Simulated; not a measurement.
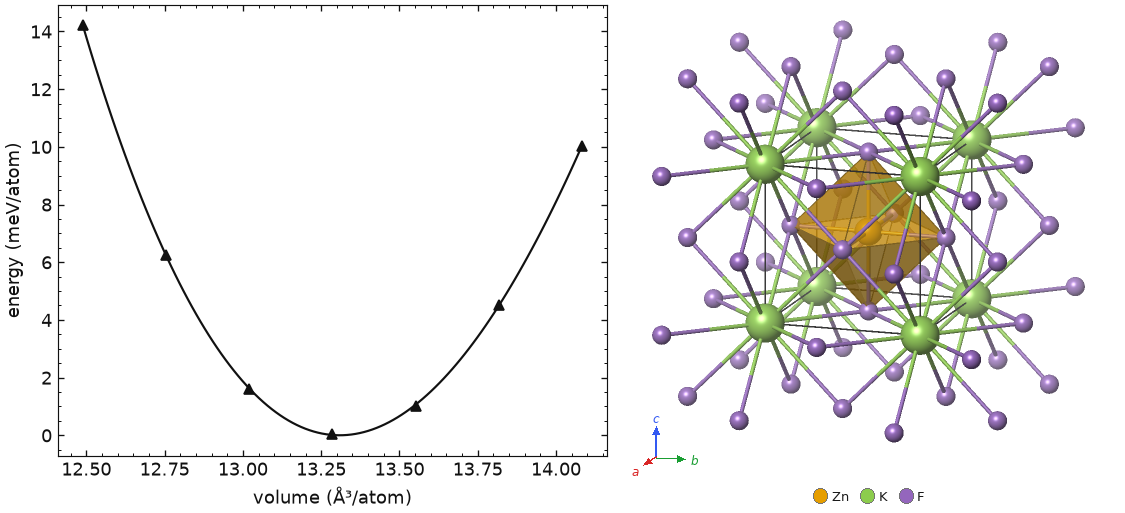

Plotted: energy against volume for KZnF₃, space group Pm-3m (No. 221). The conventional cell is drawn beside the plot.

Cell as given: a = 4.050 Å, b = 4.050 Å, c = 4.050 Å, α = 90.00°, β = 90.00°, γ = 90.00°; 5 atoms.

Method: plane-wave DFT, no spin polarisation; energies at scaled volumes of the given cell, shape and fractions fixed, counted from the fit's minimum, third-order Birch-Murnaghan fit. Level: PBEsol.

- k mesh: 7×7×7
- occupations: Fermi–Dirac
- smearing width: 0.05 eV
- potentials: built-in PAW
- wave cutoff: 420 eV
- density cutoff: 1680 eV

This calculation gives: equilibrium volume 13.31 Å³/atom and bulk modulus 79.7 GPa.

Now the level changes from PBEsol to r2SCAN. The second calculation uses wave cutoff 500.0 eV. What happens?

The equilibrium volume falls from 13.31 to 13.25 Å³/atom (−0.5 %) and the bulk modulus rises from 79.7 to 84.6 GPa (+6.1 %).

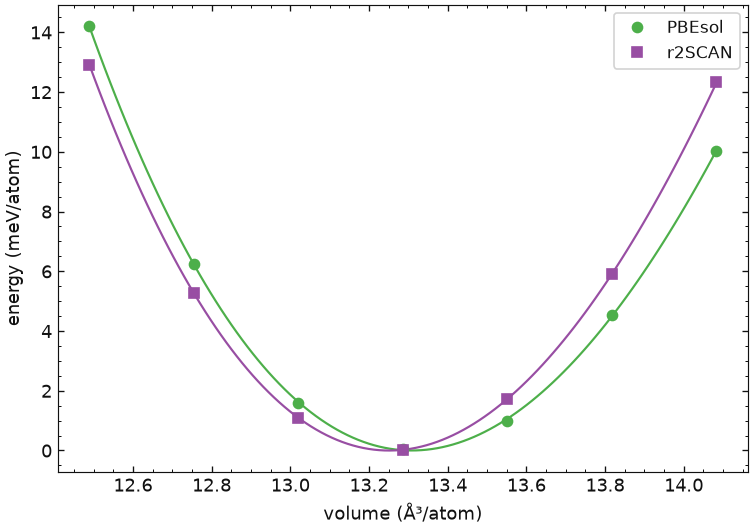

The two results together.

V0 and the bulk modulus come from third-order Birch–Murnaghan fits.

Wall times with 5 atoms in the input: PBEsol single point (7 runs), 1.7 to 2.6 s each; r2SCAN single point (7 runs), 3.4 to 5.8 s each; PBEsol equation of state, 14 s; r2SCAN equation of state, 28 s. They ran on one thread of Intel Xeon at 2.3 GHz. This isn't a like-for-like benchmark. The hosts were shared, and the program was a development build.
